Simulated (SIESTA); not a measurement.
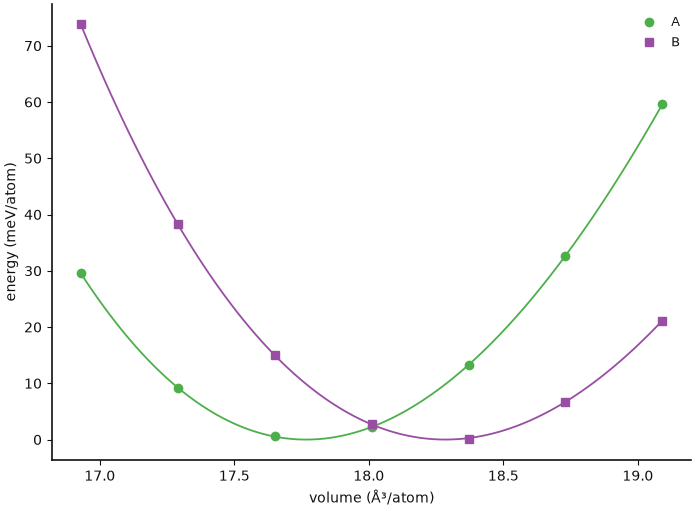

The figure compares two calculations of the energy against volume, each curve from its own zero. The first is for Ta, space group Im-3m (No. 229).

The cell holds 1 atom.

Calculation (SIESTA 5.4.2): DFT in numerical atomic orbitals with pseudopotentials, no spin polarisation; energies at scaled volumes of the given cell, shape and fractions fixed, counted from the fit's minimum, third-order Birch-Murnaghan fit. Level: PBE with D3(BJ).

k mesh 11×11×11; occupations Fermi–Dirac; smearing width 0.05 eV; potentials PseudoDojo 0.4 standard, converted to PSML, two zetas on semicore shells; program settings basis DZP, mesh cutoff 800 Ry.

In the second, the level changes from PBE with D3(BJ) to PBE.

Which of A and B is the second calculation, and what did the change do?

B. The equilibrium volume rises from 17.77 to 18.28 Å³/atom (+2.9 %) and the bulk modulus falls from 220 to 205 GPa (−6.8 %).

For PBE with D3(BJ), limits of the calculation: short basis over semicore shells.

For PBE, limits of the calculation: mulliken charges mean little with such far-reaching orbitals; short basis over semicore shells.

V0 and the bulk modulus come from third-order Birch–Murnaghan fits.

Wall-clock times: PBE single point (7 runs), 29 to 38 s each on one thread of Arm Neoverse V1; PBE equation of state, 3.8 min on one thread of Arm Neoverse V1; PBE+D3(BJ) equation of state, 4.2 min on one thread of Intel Xeon Platinum 8488C (Sapphire Rapids). Each time covers all that its run computed. The hosts were shared, so the times are rough.
